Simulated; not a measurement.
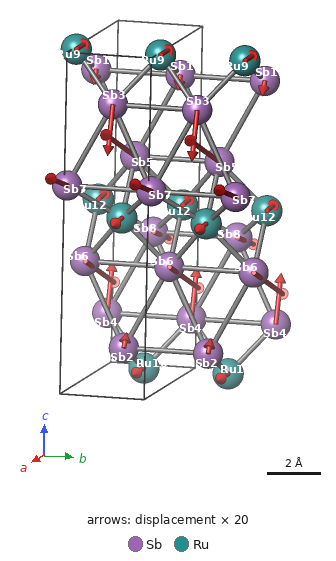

This is a relaxation of crystalline Sb2Ru (a generated structure, set up in P2_1/m) (coarse preliminary run). The starting structure is drawn; red arrows show the displacements (the part carried along by the change of the cell is left out), magnified 20 times.

Style: ball-and-stick. Shown: the cell of the calculation, repeated 1 × 2 × 1 with one cell outlined, slightly off an axis.

Case: Mo → Ru, Te → Sb on all its sites, cell and atoms relaxed.

Computed with an electronic-structure code, DFT LDA, scalar-relativistic, plane waves, PAW. Settings: plane-wave cutoff 420 eV; k-point mesh 4 × 6 × 2; occupations gaussian; smearing width 0.1 eV; no spin polarisation; cell and atoms relaxed; force threshold 0.05 eV/Å; at most 60 steps.

**Atoms of which element are displaced furthest, and by how much?**

Antimony: up to 0.21 Å, against 0.06 Å for ruthenium.

**Describe the change and its energy.**

The largest moves relative to the cell, 0.21 Å, are those of Sb atoms. Largest moves by element: Sb 0.21 Å, Ru 0.06 Å. The volume changes by −8.6 %, with a 6.234 → 6.402 Å (+2.7 %), b 3.406 → 3.210 Å (−5.7 %), c 13.246 → 12.561 Å (−5.2 %), β 93.8° → 96.5°. Near-neighbour distances that change, for instance: Sb–Sb 3.737 → 3.379 Å, Sb–Sb 3.652 → 3.369 Å, Sb–Sb 3.656 → 3.403 Å, Sb–Sb 3.406 → 3.210 Å. Bond angles that change, for instance: Sb–Ru–Sb 97.4° → 102.2°, Sb–Ru–Sb 97.8° → 102.5°, Sb–Ru–Sb 80.0° → 75.3°. The space group stays P2_1/m (No. 11). After 5 accepted moves (6 points after the start) the energy has fallen by 0.646 eV per cell of the calculation. The largest force component goes from 0.66 to 0.049 eV/Å. Pressure: −5.45 GPa at the start and 0.06 GPa at the end. At 1 point the geometry stayed and the basis and grid were re-selected for the new cell (energy shift of 6.6 meV per cell of the calculation at most each time). Cost: 120 s on 2 threads of Oxide Virtual Turin-like Processor (Zen 5), with other jobs on the host, peak memory 1 GiB.
